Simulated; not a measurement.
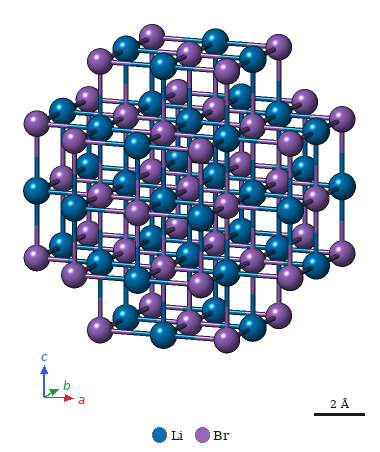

This is the input geometry for a relaxation of solid LiBr (a generated structure, set up in Fm-3m). Style: ball-and-stick. Shown: the conventional cell (4 times the calculation's cell), slightly off an axis. Lengths and directions refer to the drawn axes.

Case: Na → Li on all its sites, cell and atoms relaxed.

Theory: DFT PBE, scalar-relativistic, plane waves, PAW.

Input file:
```yaml
crystal:
  lattice:
    - [0.0, 2.7410296763, 2.7410296763]
    - [2.7410296763, 0.0, 2.7410296763]
    - [2.7410296763, 2.7410296763, 0.0]
  atoms:
    - { symbol: Li, position: [0.0, 0.0, 0.0] }
    - { symbol: Br, position: [0.5, 0.5, 0.5] }
basis:
  ecutwfc: 420
kpoints:
  mp_grid: { grid: [8, 8, 8] }
hamiltonian:
  xc: pbe
scf:
  occupations: { method: gaussian, width: 0.02 }
output:
  forces: true
  stress: true
  eigenvalues: true
relax:
  adjacent_minimum: "off"
  f_tol: 0.01
  max_steps: 60
  cell: { stress_tol: 0.1 }
```

Run as
```bash
dft run input.yaml --threads 1 --pin off --max-ram 2560MiB --backend cpu --events-out ev --progress --plain --runs-dir out
```

Question: Where does the relaxation end?

Answer: The atoms keep their places relative to the cell (all moves are under 0.005 Å). Cell: a = b = c 5.482 → 5.510 Å (+0.5 %). Volume +1.6 %. Some distances before and after: Li1–Br2 2.741 → 2.755 Å. The space group stays Fm-3m (No. 225). After 1 accepted move (2 points after the start) the energy has fallen by 0.4 meV per atom. All forces vanish by symmetry, so only the cell relaxes. The pressure goes from 0.42 to 0.01 GPa. The SCF was repeated once at an unchanged geometry on a basis and grid sized afresh for the cell, which shifted the energy by less than 0.05 meV per atom at most.

The PBE cell relaxation behind this (2 atoms in its input) took 1.9 s of wall time on one thread of Intel Xeon 6975P-C (Granite Rapids), with a peak memory of 0.33 GiB. The host was shared with other jobs. The program was a development build.
